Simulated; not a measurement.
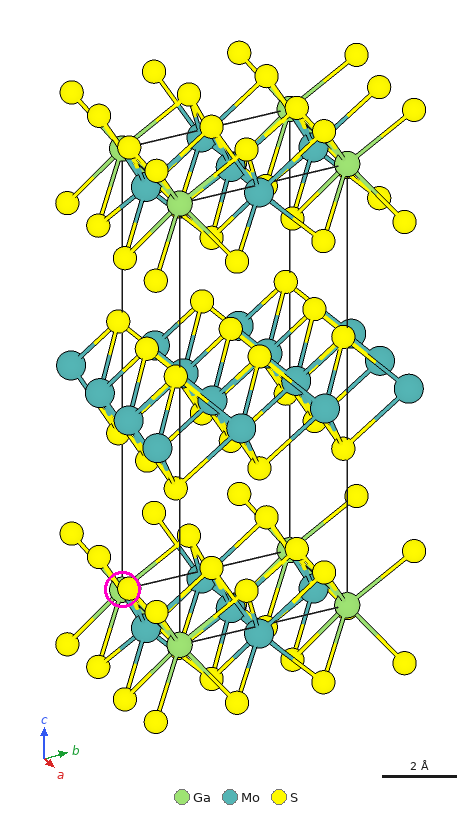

We look at a ball-and-stick model of the crystal slightly off an axis. The lines enclose the simulation cell; boundary atoms appear with their images. Bonds that leave the box are completed with the atoms at their other ends.

The cell is given by a = 6.338 Å, b = 6.338 Å, c = 12.324 Å, α = 90.00°, β = 90.00°, γ = 120.00°.

Connected in the drawing: Ga–S up to 2.95 Å, Mo–S up to 3.03 Å (cut-off distances).

The composition is GaMo₇S₁₆.

> Give the coordination environment of Mo.

Each Mo has six S in a trigonal prismatic arrangement at about 2.4 Å. Some metal-metal contacts may not be counted.

> In how many dimensions do the bonds extend?

The contacts within bonding distance build GaMo3S8 and MoS2 layers parallel to (001).

It goes back to a structure as deposited in the Crystallography Open Database, repeated into a supercell with a point defect put in. The atoms were relaxed in a fixed cell with DFT, PBE, plane-wave PAW, scalar-relativistic.

At this level of theory the cell isn't at rest (compressed, at 5 GPa), so its distances can differ from those at equilibrium, the more so the softer the solid.

Run time: the run behind this (24 atoms in its input) took 19 min on 4 threads of AMD EPYC 9R14 (Zen 4), with a peak memory of 2.8 GiB. Launch command: `dft run input.yaml --threads 4 --pin off --max-ram 8192MiB --backend cpu --events-out ev --progress --plain --runs-dir out`. The host was shared with other jobs. The program was a development build.
